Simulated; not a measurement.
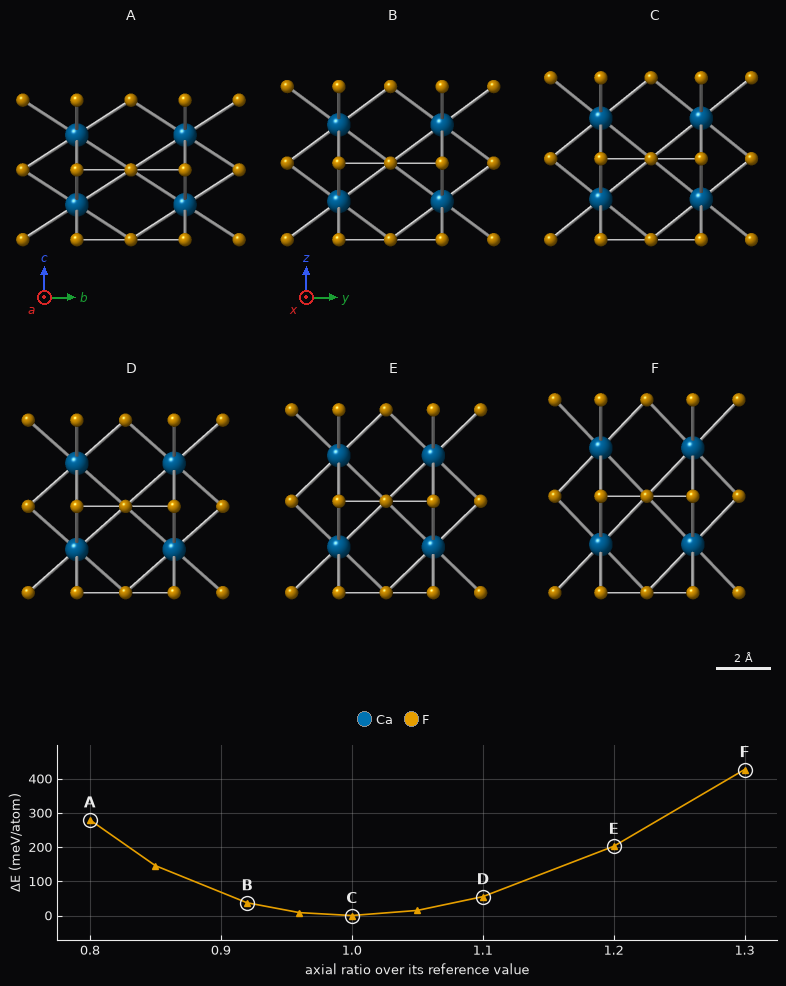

Solid CaF2 (P4/mmm): the ratio of the cell's length along z to its lengths across, counted as 1 for the reference, is changed at fixed volume (a c/a path), with the atoms kept at their fractional coordinates. x, y and z are the Cartesian axes of the input. The lettered frames are marked on the plot. A ball-and-stick model of the cell of the calculation, repeated 2 × 1 × 2 with one cell outlined, seen along the a axis.

The calculation used an electronic-structure code, DFT r2SCAN, scalar-relativistic, plane waves, PAW. (plane-wave cutoff 500 eV; k-point mesh 8 × 8 × 8; occupations gaussian; smearing width 0.05 eV; no spin polarisation). Energies (free energies at the smearing named) are counted from the cell as listed in its source, which wasn't relaxed.

What does the scan show?

The lowest computed point lies at the relative ratio 1.00 (0 meV/atom). The end points stand at 280 meV/atom (0.80) and 427 meV/atom (1.30). The unrelaxed reference is under a pressure of −3.3 GPa. The distortion keeps the space group P4/mmm. At the relative ratio 1.30 the cell of the drawing goes a 3.750 → 3.436 Å, b 3.750 → 3.436 Å, c 3.023 → 3.601 Å.

The computed points:

| axial ratio over its reference value | ΔE (meV/atom) |
| --- | --- |
| 0.80 | 280 |
| 0.85 | 146 |
| 0.92 | 37 |
| 0.96 | 8 |
| 1.00 | 0 |
| 1.05 | 15 |
| 1.10 | 55 |
| 1.20 | 202 |
| 1.30 | 427 |

Time and hardware: 9 of the runs behind this (r2SCAN single point; inputs of 3 atoms) took 5.5 to 8.2 s of wall time each (median 6 s), on one thread of Arm Neoverse V2. Launch command: `dft run input.yaml --threads 1 --pin off --max-ram 2560MiB --backend cpu --events-out ev --progress --plain --runs-dir out`. The hosts were shared, and the program was a development build.
